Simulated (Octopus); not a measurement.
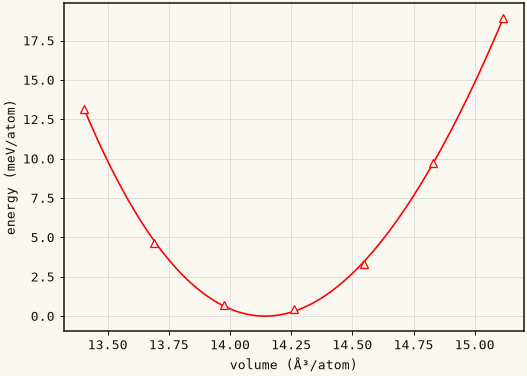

The plot gives the computed energy against volume for BeS, space group F-43m (No. 216).

Structure:
```
CELL_PARAMETERS angstrom
0.00000 2.42500 2.42500
2.42500 0.00000 2.42500
2.42500 2.42500 0.00000
ATOMIC_POSITIONS crystal
S 0.75000 0.75000 0.75000
Be 0.00000 0.00000 0.00000
```

Computed with Octopus 16.4: DFT on a real-space grid with pseudopotentials, no spin polarisation; energies at scaled volumes of the given cell, shape and fractions fixed, counted from the fit's minimum, third-order Birch-Murnaghan fit. Level: PBEsol.

k mesh 9×9×9; occupations Fermi–Dirac; smearing width 0.05 eV; potentials pseudodojo_pbesol; program settings grid points 27,27,27.

This calculation gives: equilibrium volume 14.14 Å³/atom and bulk modulus 100 GPa.

Now Be is replaced by Hg on all its sites, which gives HgS in the same structure. How do these quantities change?

The equilibrium volume rises from 14.14 to 25.50 Å³/atom (+80 %) and the bulk modulus falls from 100 to 59 GPa (−41 %).

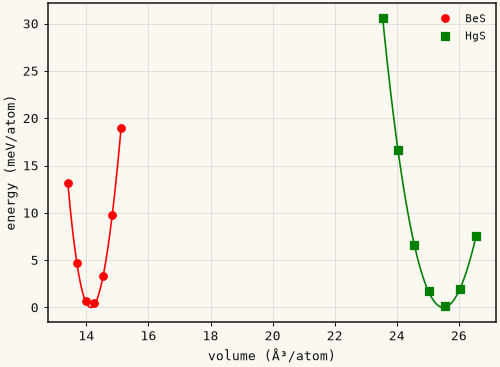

The two results together.

For HgS, limits of the calculation: spin-orbit coupling left out, heavy elements.

V0 and the bulk modulus come from third-order Birch–Murnaghan fits.

Time and hardware: 16 timed runs behind this (PBEsol equation of state; inputs of 2 atoms) needed 2 to 33 min of wall time each (median 3.9 min), on one thread of AMD EPYC 7R43 (Zen 3) or Intel Xeon 6975P-C (Granite Rapids). The hosts were shared with other jobs.
